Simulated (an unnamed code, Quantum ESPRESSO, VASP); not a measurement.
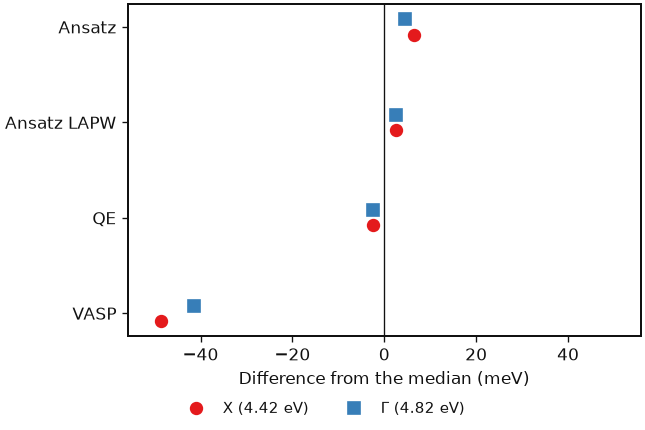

Lowest conduction level at each named k point, counted from the valence-band top at Γ, for HfO₂, space group Pca2_1 (No. 29), 12 atoms in the cell, volume scaled by a factor 1.04; a = 5.29 Å, b = 5.07 Å, c = 5.10 Å, α = 90.00°, β = 90.00°, γ = 90.00°. Four runs by three programs used PBE (no spin polarisation, no spin-orbit coupling) on the same cell and 5×6×5 k mesh. The plot shows each result less the median of the plane-wave and all-electron runs, which the legend gives. In reduced coordinates of the cell that was run, X is (0, 0.5, 0). The smallest gap over all k points computed is less than these values: 4.35 eV in the unnamed code, from the valence top at Γ to the conduction bottom at (0.2, −0.5, 0.4) in reduced coordinates.

### What spread should one expect between these programs?

The plane-wave and all-electron programs (unnamed code, VASP, Quantum ESPRESSO and unnamed-code LAPW) agree within 55 meV at these points; their potentials differ as well, also in the shells treated as valence.

| program | kind | valence electrons | X (eV) | Γ (eV) |
| --- | --- | --- | --- | --- |
| VASP | plane waves | 88 | 4.372 | 4.778 |
| Quantum ESPRESSO | plane waves | 96 | 4.418 | 4.817 |
| unnamed-code LAPW | all-electron | – | 4.423 | 4.822 |
| unnamed code | plane waves | 152 | 4.427 | 4.824 |

Settings. VASP PAW PBE potentials, release 64 (Hf_pv, O), 520 eV cutoff, Fermi-Dirac smearing of 0.05 eV (VASP 6.6.1). SSSP 1.3 efficiency PBE, 816 eV cutoff, Fermi-Dirac smearing of 0.05 eV (Quantum ESPRESSO 7.5). all-electron LAPW, Fermi-Dirac smearing of 0.05 eV (unnamed code). Unnamed-code PAW, 420 eV cutoff, Fermi-Dirac smearing of 0.05 eV (unnamed code).

Spin-orbit coupling is left out, which matters for Hf. LDA, GGA and most meta-GGA functionals understate gaps. The usual form of HfO2 is monoclinic.

Wall-clock times with 12 atoms in the input: PBE single point in the unnamed code (2 runs), 13 s to 3 min each on 4 to 8 threads. They ran on various Arm Neoverse and Intel Xeon processors. Each time covers all that its run computed. The hosts were shared with other jobs. The unnamed code was a development build.
